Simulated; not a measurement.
# AgPt (R-3m): equation of state

How stiff is AgPt in PBE, and what volume does it want? The cell is scaled to several volumes.

Program: an electronic-structure code. These are calculated values, not measurements. Logs are shortened: lines on timing, memory, paths and dates and some standing lists are left out, and cuts for length are marked.

## Step 1: The crystal as given

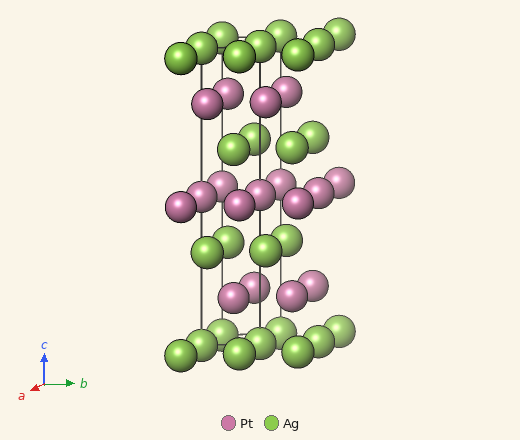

The structure, seen slightly off an axis (platinum pink, silver green).

The cell comes from a database or a generator and needn't be the stable form of this composition.

## Step 2: Single point, PBE, 15.10 Å³/atom (volume scaled by 0.94)

Input file input.yaml:

```yaml
crystal:
  lattice:
    - [1.3691409342, 0.7904738869, 4.6496036883]
    - [-1.3691409342, 0.7904738869, 4.6496036883]
    - [0.0, -1.5809477738, 4.6496036883]
  atoms:
    - { symbol: Pt, position: [0.5, 0.5, 0.5] }
    - { symbol: Ag, position: [0.0, 0.0, 0.0] }
hamiltonian:
  xc: pbe
  pseudopotentials: { kind: paw }
kpoints:
  mp_grid: { grid: [11, 11, 11] }
scf:
  occupations: { method: fermi_dirac, width: 0.05 }
output:
  forces: true
  stress: true
  eigenvalues: true
```

Potentials or basis: built-in PAW.

Run with:

```console
dft run input.yaml --threads 2 --pin off --max-ram 5120MiB --backend cpu --events-out ev --progress --plain --runs-dir out
```

Output:

```text
Warning: RAYON_NUM_THREADS=2 ignored (pool sized by the plan → 2); use --threads N
basis.fft_grid_basis auto: the FFT boxes are laid along the combinations [[1, 0, -1], [0, 1, -1], [0, 0, 1]] of the cell's own vectors, 2.738, 2.738 and 4.911 Å long. The dense box has 20×20×36 points. Along the cell's own vectors, as sized, it would have 36×36×36, 3.24 times as many. Of the 12 symmetry operations that the crystal satisfies within crystal.symmetry.tolerance (time reversal apart; of a slab, those that keep its plane) the dense box along the cell's own vectors carries 12, and the one as laid loses 8 of those. basis.fft_grid_basis: typed keeps the cell's own vectors: state it where this run's energies or levels are differenced outside the engine with another run's, or held beside a run that keeps those vectors.
Engine: dft, x86_64-unknown-linux-gnu
Pseudopotentials: kind: paw
Pseudopotential: Pt, paw, valence charge 18, recommended cutoff 420 eV (normal), Pt.paw
Pseudopotential: Ag, paw, valence charge 19, recommended cutoff 420 eV (normal), Ag.paw
Functional definition: PBE
  parameter kappa = 0.804
  parameter beta = 0.06672455060314922
  exchange = pbe_x(kappa = kappa, mu = beta*pi^2/3)
  correlation = pbe_c(beta = beta)
Crystal: 2 atoms, lattice volume = 30.193 Å³
Basis set: ecut = 420 eV, 591 PW (Γ), FFT grids on a1−a3, a2−a3, a3, exchange–correlation on 40×40×72 points (8 copies of the dense FFT grid, shifted against one another)
Bands: 23, of which v1, the nominal top of the filled ones, is band 19 counted from 1 (18 counted from 0)
Symmetry: 12 space group operations
Space group: R-3m (ITA 166), of the structure as read, at distance tolerance 3.1e-5 Å
k-points: 146 of 1331
Non-local potential: Pt, projectors of the file, l = 0: 3, l = 1: 2, l = 2: 2, l = 3: 1
Non-local potential: Ag, projectors of the file, l = 0: 3, l = 1: 2, l = 2: 2, l = 3: 1
PAW form: soft (Blöchl's): semilocal exchange-correlation on the pseudo side does not see the compensation charge
PAW one-centre angular grid: Pt, 590 points (default); XC on 64 Gauss nodes
PAW one-centre angular grid: Ag, 590 points (default); XC on 64 Gauss nodes
Initial density: superposition of atomic densities (neutral atoms: chi_scale 0, normalization atom), corrected by the library's trained network
Initial wavefunctions: pseudopotential atomic-orbital guess
Functional: x = pbe(κ = 0.804, μ = 0.2195149727645171), c = pbe(β = 0.06672455060314922)
SCF iter   1: F=—  HF=-20113.528438 eV  |F-HF|=—  |Δ(HF+E_count)|=         —  Δρ=4.71e-3  dr2=4.36e-3  ethr=1.77e-3  ⟨swp⟩=5.1  Hψ=13001  notcnv=0
preconditioner: auto → Kerker (q_TF=auto, 2.822 Å⁻¹)  [metal: Δε(μ)=0.026 eV  Ē_g=11.753 eV  σ=0.050 eV  W_gap=0.13  n_scr=16 (ndim 8)  ℏωp=31.0 eV  f_vac=0.000  D(μ)=1.53/eV (n_scr^D=16)]
SCF iter   2: F=—  HF=-20113.529376 eV  |F-HF|=—  |Δ(HF+E_count)|=   9.38e-4  Δρ=2.60e-3  dr2=1.49e-3  ethr=1.18e-5  ⟨swp⟩=2.0  Hψ=5645  notcnv=0
SCF iter   3: F=—  HF=-20113.529206 eV  |F-HF|=—  |Δ(HF+E_count)|=   1.70e-4  Δρ=5.74e-4  dr2=2.56e-4  ethr=4.03e-6  ⟨swp⟩=2.1  Hψ=5077  notcnv=0
SCF iter   4: F=—  HF=-20113.529143 eV  |F-HF|=—  |Δ(HF+E_count)|=   6.27e-5  Δρ=2.62e-4  dr2=2.88e-5  ethr=6.93e-7  ⟨swp⟩=1.2  Hψ=3646  notcnv=0
SCF iter   5: F=—  HF=-20113.529127 eV  |F-HF|=—  |Δ(HF+E_count)|=   1.63e-5  Δρ=5.07e-5  dr2=7.77e-7  ethr=7.78e-8  ⟨swp⟩=2.4  Hψ=4750  notcnv=0
SCF iter   6: F=-20113.529127 eV  HF=-20113.529127 eV  |F-HF|=1.43e-8  |Δ(HF+E_count)|=   4.07e-8  Δρ=1.23e-5  dr2=4.21e-8  ethr=2.70e-10  ⟨swp⟩=5.4  Hψ=13533  notcnv=0
SCF 1 converged in 6 iterations: F = -20113.529127 eV  dr2 = 4.21e-8
SCF converged after 6 iterations
Free energy (F): -20113.529127 eV
Harris-Foulkes:  -20113.529127 eV  (|F-HF|=1.43e-8)
Internal energy: -20113.517133 eV  (E = F + TS)
E sigma→0 (E₀):  -20113.523130 eV
Entropy (-TS):   -0.011994 eV (-5.997 meV/atom)
Fermi energy:    21.429644 eV
--- Per-component energies (eV) ---
  E_band       = -310.438484
  E_kinetic    = 1168.855350
  E_local      = -3477.368711  (includes V_loc(G=0)·N_el)
  E_nonlocal   = 279.989640
  E_hartree    = 1479.147446
  E_xc         = -448.403264
  E_vxc        = -540.160352  (∫ρ·V_xc dr)
  E_paw        = -13356.134590  (= ΣΔE_a)
  E_vpaw       = -700.044819  (= ΣTr[D̂ρ^β])
  E_aug_tail   = 0.000490  (compensation charges beyond the density's cutoff)
  E_ewald      = -5759.603494
  E_smearing   = -0.011994  (= −TS)
  E_closure    = -0.000000  (closes the sum)
  Σ components = -20113.529127   (vs F -20113.529127, Δ=0.00e0)
--- Forces (eV/Å), atoms counted from 1 ---
  atom   1  Pt    -0.00000000     0.00000000     0.00000000
  atom   2  Ag    -0.00000000     0.00000000     0.00000000
  max |Σ_I F_I| component: 1.35e-28 eV/Å
--- Stress (GPa, compression-positive) ---
       18.781149       0.000000       0.000000
        0.000000      18.781149      -0.000000
        0.000000      -0.000000      15.354586
  P = ⅓ Tr σ = 17.6390 GPa (176.390 kbar)
--- Band table (eV; the first three rows and the last of 146) ---
  k-point 0: bands = ["-76.5392", "-70.3804", "-33.8518", "-33.7613", "-33.7613", "-30.6464", "-30.6464", "-30.6330", "12.2723", "14.6043", "16.7145", "16.7145", "17.0980", "17.5605", "17.5605", "18.9057", "18.9057", "20.9275", "21.0511", "21.0511", "26.4953", "36.6763", "37.2695"]
  k-point 1: bands = ["-76.5371", "-70.3784", "-33.8490", "-33.7799", "-33.7659", "-30.6800", "-30.6546", "-30.6294", "12.5725", "14.8221", "16.6132", "16.8641", "17.2031", "17.3695", "17.6245", "18.6833", "19.0472", "19.7243", "20.9680", "22.5542", "26.5447", "37.0446", "37.5517"]
  k-point 2: bands = ["-76.5313", "-70.3731", "-33.8413", "-33.8298", "-33.7783", "-30.7697", "-30.6767", "-30.6198", "13.4025", "15.3422", "16.4294", "16.8595", "17.2794", "17.4383", "17.7267", "18.2797", "18.8751", "19.5420", "20.7455", "24.0839", "26.9297", "35.9821", "38.2792"]
  k-point 145: bands = ["-76.5371", "-70.3784", "-33.8431", "-33.7800", "-33.7658", "-30.6800", "-30.6548", "-30.6376", "13.7712", "14.7926", "16.6311", "16.6548", "16.9613", "17.2933", "18.0696", "18.2491", "18.6179", "18.6274", "20.6574", "20.7697", "33.3582", "34.5950", "37.9555"]
```

It took 1.9 s on 2 threads of AMD EPYC 7B13 (Zen 3), shared host; peak memory 0.44 GiB.

Results:

| Quantity | Value |
| --- | --- |
| Free energy | -20113.5291 eV |
| Pressure | 17.6 GPa |
| Band gap on the k mesh | none (metal or under the smearing width) |

## Step 3: Single point, PBE, 15.42 Å³/atom (volume scaled by 0.96)

input.yaml: that of step 2 with these lines changed.

```diff
@@ -2,5 +2,5 @@
   lattice:
-    - [1.3691409342, 0.7904738869, 4.6496036883]
-    - [-1.3691409342, 0.7904738869, 4.6496036883]
-    - [0.0, -1.5809477738, 4.6496036883]
+    - [1.3787830895, 0.7960407878, 4.6823484551]
+    - [-1.3787830895, 0.7960407878, 4.6823484551]
+    - [0.0, -1.5920815757, 4.6823484551]
   atoms:
```

Potentials or basis: built-in PAW.

Run with:

```console
dft run input.yaml --threads 2 --pin off --max-ram 5120MiB --backend cpu --events-out ev --progress --plain --runs-dir out
```

Run time: 1.9 s. Hardware: 2 threads of AMD EPYC 7B13 (Zen 3), shared host; peak memory 0.43 GiB.

It converged, with:

- Free energy: -20113.5893 eV
- Pressure: 12.5 GPa
- Band gap on the k mesh: none (metal or under the smearing width)

## Step 4: Single point, PBE, 15.74 Å³/atom (volume scaled by 0.98)

input.yaml: that of step 3 with these lines changed.

```diff
@@ -2,5 +2,5 @@
   lattice:
-    - [1.3787830895, 0.7960407878, 4.6823484551]
-    - [-1.3787830895, 0.7960407878, 4.6823484551]
-    - [0.0, -1.5920815757, 4.6823484551]
+    - [1.3882922389, 0.8015308978, 4.7146415339]
+    - [-1.3882922389, 0.8015308978, 4.7146415339]
+    - [0.0, -1.6030617956, 4.7146415339]
   atoms:
@@ -19 +19,5 @@
   eigenvalues: true
+  write_density: true
+  write_potential: true
+  elf: true
+  volumetric_format: npy
```

Run with:

```console
dft run input.yaml --threads 2 --pin off --max-ram 5120MiB --backend cpu --events-out ev --progress --plain --runs-dir out
```

Run time: 2.7 s. Hardware: 2 threads of AMD EPYC 7B13 (Zen 3), shared host; peak memory 0.44 GiB.

It converged, with:

- Free energy: -20113.6302 eV
- Pressure: 8.0 GPa
- Band gap on the k mesh: none (metal or under the smearing width)

## Step 5: Single point, PBE, 16.06 Å³/atom

Input file input.yaml:

```yaml
crystal:
  lattice:
    - [1.3976728764, 0.8069468114, 4.7464981863]
    - [-1.3976728764, 0.8069468114, 4.7464981863]
    - [0.0, -1.6138936228, 4.7464981863]
  atoms:
    - { symbol: Pt, position: [0.5, 0.5, 0.5] }
    - { symbol: Ag, position: [0.0, 0.0, 0.0] }
hamiltonian:
  xc: pbe
  pseudopotentials: { kind: paw }
kpoints:
  mp_grid: { grid: [11, 11, 11] }
scf:
  occupations: { method: fermi_dirac, width: 0.05 }
output:
  forces: true
  stress: true
  eigenvalues: true
```

Run with:

```console
dft run input.yaml --threads 2 --pin off --max-ram 5120MiB --backend cpu --events-out ev --progress --plain --runs-dir out
```

Run time: 2 s. Hardware: 2 threads of AMD EPYC 7B13 (Zen 3), shared host; peak memory 0.44 GiB.

Results (log left out):

| Property | Result |
| --- | --- |
| Free energy | -20113.6541 eV |
| Pressure | 4.0 GPa |
| Band gap on the k mesh | none (metal or under the smearing width) |

## Step 6: Single point, PBE, 16.38 Å³/atom (volume scaled by 1.02)

input.yaml: that of step 5 with these lines changed.

```diff
@@ -2,5 +2,5 @@
   lattice:
-    - [1.3976728764, 0.8069468114, 4.7464981863]
-    - [-1.3976728764, 0.8069468114, 4.7464981863]
-    - [0.0, -1.6138936228, 4.7464981863]
+    - [1.4069292579, 0.8122909858, 4.7779328652]
+    - [-1.4069292579, 0.8122909858, 4.7779328652]
+    - [0.0, -1.6245819715, 4.7779328652]
   atoms:
```

Potentials or basis: built-in PAW.

Run with:

```console
dft run input.yaml --threads 2 --pin off --max-ram 5120MiB --backend cpu --events-out ev --progress --plain --runs-dir out
```

Run time: 1.9 s. Hardware: 2 threads of AMD EPYC 7B13 (Zen 3), shared host; peak memory 0.44 GiB.

It converged, with:

```yaml
Free_energy: -20113.6630 eV
Pressure: 0.5 GPa
Band_gap_on_the_k_mesh: none (metal or under the smearing width)
```

## Step 7: Single point, PBE, 16.70 Å³/atom (volume scaled by 1.04)

input.yaml: that of step 6 with these lines changed.

```diff
@@ -2,5 +2,5 @@
   lattice:
-    - [1.4069292579, 0.8122909858, 4.7779328652]
-    - [-1.4069292579, 0.8122909858, 4.7779328652]
-    - [0.0, -1.6245819715, 4.7779328652]
+    - [1.4160654182, 0.8175657504, 4.8089592727]
+    - [-1.4160654182, 0.8175657504, 4.8089592727]
+    - [0.0, -1.6351315007, 4.8089592727]
   atoms:
```

Run with:

```console
dft run input.yaml --threads 2 --pin off --max-ram 5120MiB --backend cpu --events-out ev --progress --plain --runs-dir out
```

Run time: 2 s. Hardware: 2 threads of AMD EPYC 7B13 (Zen 3), shared host; peak memory 0.43 GiB.

It converged, with:

```yaml
Free_energy: -20113.6587 eV
Pressure: -2.6 GPa
Band_gap_on_the_k_mesh: none (metal or under the smearing width)
```

## Step 8: Single point, PBE, 17.02 Å³/atom (volume scaled by 1.06)

input.yaml: that of step 7 with these lines changed.

```diff
@@ -2,5 +2,5 @@
   lattice:
-    - [1.4160654182, 0.8175657504, 4.8089592727]
-    - [-1.4160654182, 0.8175657504, 4.8089592727]
-    - [0.0, -1.6351315007, 4.8089592727]
+    - [1.4250851863, 0.8227733159, 4.8395904124]
+    - [-1.4250851863, 0.8227733159, 4.8395904124]
+    - [0.0, -1.6455466318, 4.8395904124]
   atoms:
```

Run with:

```console
dft run input.yaml --threads 2 --pin off --max-ram 5120MiB --backend cpu --events-out ev --progress --plain --runs-dir out
```

It took 2 s on 2 threads of AMD EPYC 7B13 (Zen 3), shared host; peak memory 0.44 GiB.

The run converged. Its results:

```yaml
Free_energy: -20113.6429 eV
Pressure: -5.2 GPa
Band_gap_on_the_k_mesh: none (metal or under the smearing width)
```

## Step 9: Equation of state, PBE

Potentials or basis: built-in PAW.

This step only gathers the single runs of the series.

Results:

```
Equilibrium volume                        : 16.43 Å³/atom
Bulk modulus at fixed shape and positions : 164 GPa
Pressure derivative of the bulk modulus   : 5.6
```

Energy against volume, from the lowest point:
```tsv
volume (Å³/atom)	energy (meV/atom)
15.096	66.92
15.418	36.81
15.739	16.37
16.060	4.44
16.381	0.00
16.702	2.13
17.024	10.01
```

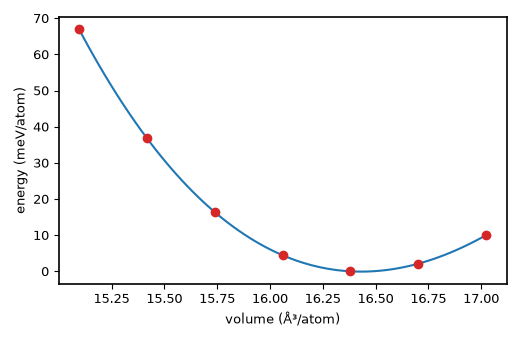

The points and the Birch-Murnaghan fit.

Caveat: the cell was scaled at fixed shape and fractional positions, which overstates the stiffness of a crystal with free parameters, most of all of layers and chains. Spin-orbit coupling is left out, which matters for the levels of Pt.
